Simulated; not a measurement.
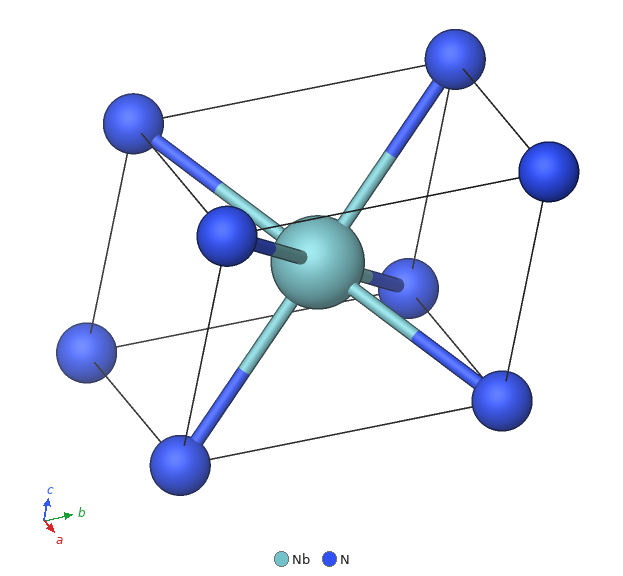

Drawn in the ball-and-stick manner and seen slightly off an axis. Atoms at the boundary of the simulation cell (the box) are drawn once for each face, edge or corner they touch.

```yaml
crystal:
  lattice:
    - [0.00000, 2.21077, 2.21077]
    - [2.21077, 0.00000, 2.21077]
    - [2.21077, 2.21077, 0.00000]
  atoms:
    - { symbol: Nb, position: [0.50000, 0.50000, 0.50000] }
    - { symbol: N, position: [0.00000, 0.00000, 0.00000] }
```

Results below were computed with an electronic-structure code, DFT r2SCAN, scalar-relativistic, plane waves, PAW; the settings were an energy cutoff of 500 eV, a 16×16×16 grid in reciprocal space, Gaussian smearing of 0.1 eV, no spin polarisation.

Give the Bader charge of each element.

Answer. Nb +1.84 e; N -1.84 e.

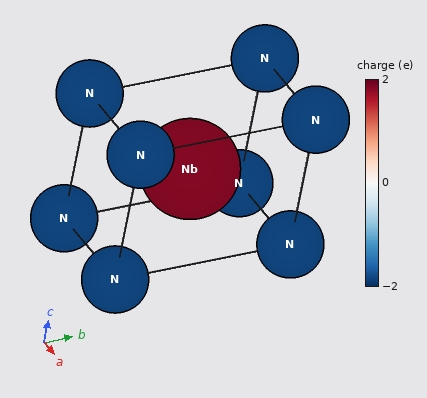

The atoms coloured by those charges.

Starting structure: a structure as deposited in the Crystallography Open Database. Earlier steps of the study may have refined or changed the cell and positions. It was run through an electronic-structure code as a DFT input.

Time and hardware: the r2SCAN single point behind this (2 atoms in its input) took 24 s of wall time on one thread of Arm Neoverse V1. Launch command: `dft run input.yaml --threads 1 --pin off --max-ram 2560MiB --backend cpu --events-out ev --progress --plain --runs-dir out`. The host was shared, and the program was a development build.
